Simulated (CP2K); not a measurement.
## Ti: 6 runs along one coordinate

System: Ti (Im-3m, 1 atom in the cell).
Method: Kohn-Sham DFT of a periodic cell, r2SCAN, GTH-SCAN with UZH-TZVP basis, no spin polarisation (CP2K 2026.2).

The 6 runs differ only in the geometry, by an even scaling of the cell at fixed fractional positions. The structure derives from an entry of the Crystallography Open Database.

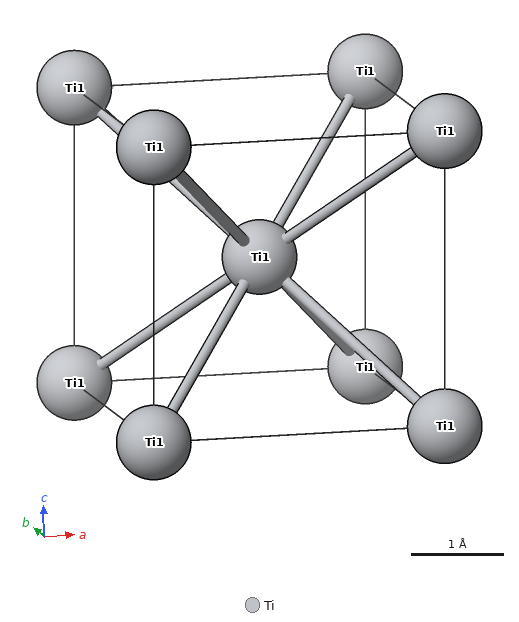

Figure 1. The structure of run 4 (ball-and-stick view of the cell 2 times as large as that of the calculation, set on its symmetry axes, seen slightly off an axis; atoms are numbered from 1 in the order of the input).

**Input of run 4**
```
&GLOBAL
  PROJECT ti_eos
  RUN_TYPE ENERGY_FORCE
  PRINT_LEVEL LOW
&END GLOBAL
&FORCE_EVAL
  METHOD QS
  STRESS_TENSOR ANALYTICAL
  &DFT
    BASIS_SET_FILE_NAME BASIS_MOLOPT_UZH
    POTENTIAL_FILE_NAME POTENTIAL_UZH
    WFN_RESTART_FILE_NAME previous-RESTART.kp
    &MGRID
      CUTOFF 675
      REL_CUTOFF 60
      NGRIDS 5
    &END MGRID
    &QS
      METHOD GPW
      EPS_DEFAULT 1.0E-10
    &END QS
    &KPOINTS
      SCHEME MONKHORST-PACK 11 11 11
      GAMMA_CENTERED T
      SYMMETRY T
      SYMMETRY_BACKEND SPGLIB
    &END KPOINTS
    &SCF
      SCF_GUESS RESTART
      EPS_SCF 1.0E-6
      MAX_SCF 100
      ADDED_MOS 11
      CHOLESKY OFF
      EPS_EIGVAL 1.0E-7
      &DIAGONALIZATION ON
        ALGORITHM STANDARD
      &END DIAGONALIZATION
      &MIXING ON
        METHOD BROYDEN_MIXING
        ALPHA 0.4
        BETA 1.5
        NBUFFER 8
      &END MIXING
      &SMEAR ON
        METHOD FERMI_DIRAC
        ELECTRONIC_TEMPERATURE 580.23
      &END SMEAR
    &END SCF
    &XC
      &XC_FUNCTIONAL
        &MGGA_X_R2SCAN
        &END MGGA_X_R2SCAN
        &MGGA_C_R2SCAN
        &END MGGA_C_R2SCAN
      &END XC_FUNCTIONAL
    &END XC
    &PRINT
      &KPOINTS ON
      &END KPOINTS
      &MULLIKEN ON
      &END MULLIKEN
      &MO ON
        ENERGIES T
        OCCUPATION_NUMBERS T
        &EACH
          QS_SCF 0
        &END EACH
        ADD_LAST NUMERIC
      &END MO
    &END PRINT
  &END DFT
  &SUBSYS
    &CELL
      A 2.8611190720 0.0000000000 0.0000000000
      B -0.9537063573 2.6974889301 0.0000000000
      C -0.9537063573 -1.3487444650 2.3360939399
      PERIODIC XYZ
    &END CELL
    &COORD
      SCALED
      Ti  0.0000000000 0.0000000000 0.0000000000
    &END COORD
    &KIND Ti
      BASIS_SET TZVP-MOLOPT-SCAN-GTH-q12
      POTENTIAL GTH-SCAN-q12
    &END KIND
    &PRINT
      &ATOMIC_COORDINATES ON
      &END ATOMIC_COORDINATES
      &CELL ON
      &END CELL
    &END PRINT
  &END SUBSYS
  &PRINT
    &FORCES ON
    &END FORCES
    &STRESS_TENSOR ON
    &END STRESS_TENSOR
  &END PRINT
&END FORCE_EVAL
```

Command:
```bash
OMP_NUM_THREADS=1 cp2k.psmp -i ti_eos.inp -o ti_eos.out
```

Run 5 differs from it as follows:
```diff
-      A 2.8611190720 0.0000000000 0.0000000000
-      B -0.9537063573 2.6974889301 0.0000000000
-      C -0.9537063573 -1.3487444650 2.3360939399
+      A 2.8796982878 0.0000000000 0.0000000000
+      B -0.9598994292 2.7150055828 0.0000000000
+      C -0.9598994292 -1.3575027914 2.3512638062
```

**Results, with one run withheld**

```tsv
run	volume per atom (Å³)	free energy per atom, from the lowest run given (meV)	pressure (GPa)
1	16.616	8.97	4.52
2	16.969	1.82	2.00
3	17.323	0.00	−0.32
4	18.030	10.72	−4.42
5	18.383	?	?
6	18.737	38.10	−7.88
```

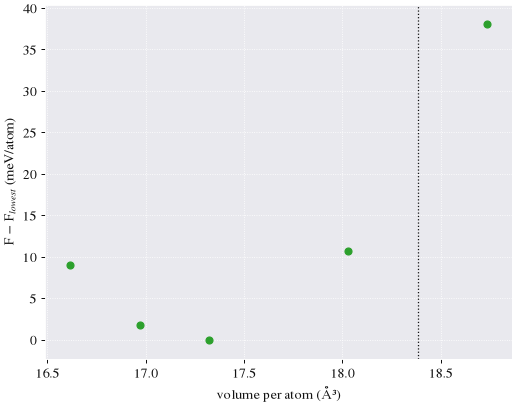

Figure 2. Free energy per atom of the runs given; the dotted line marks run 5.

What should run 5 give?

A cubic polynomial in V^(−2/3) (the Birch–Murnaghan form), fitted to the 5 runs given, misses them by under 0.01 meV per atom. With x = V^(−2/3) − 0.14831 Å⁻², it reads F = 1.0381 − 1618.2 x + 6.0336e+05 x² − 1.8206e+06 x³ (meV per atom). At run 5 it gives 22.48 meV per atom, and the run itself gives 22.50. The slope of the fit gives a pressure −dF/dV of −6.23 GPa there, and the run prints −6.23 GPa. The fit has its minimum at 17.272 Å³ per atom, where V d²F/dV² gives 110 GPa: the bulk modulus at this level, since symmetry fixes the shape and the positions.

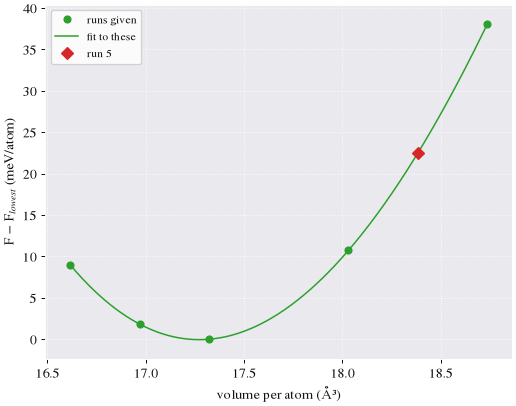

Figure 3. The fit and the withheld run.

**Some lines of the output (run 5)**
```
[...]
 CELL| Volume [angstrom^3]:                                            18.383114
 CELL_REF| Volume [angstrom^3]:                                        18.383114
                        Smear method:                                FERMI_DIRAC
  Step     Update method      Time    Convergence         Total energy    Change
  Fermi energy:                                                 0.36556613767283
  Total energy:                                               -57.92697371041763
  Total energy (extrapolated to T->0):                        -57.92655670516551
 MO| E(Fermi):            0.365566 a.u.          9.947560 eV
 MO| Band gap:            0.170649 a.u.          4.643584 eV
 MO| Band gap:            0.205866 a.u.          5.601890 eV
```

Cost: 6 timed runs behind this (r2SCAN single point) needed 2.4 to 3.6 min of wall time each (median 2.6 min), on one thread of Intel Xeon 6975P-C (Granite Rapids). The hosts were shared with other jobs, which can slow a run.
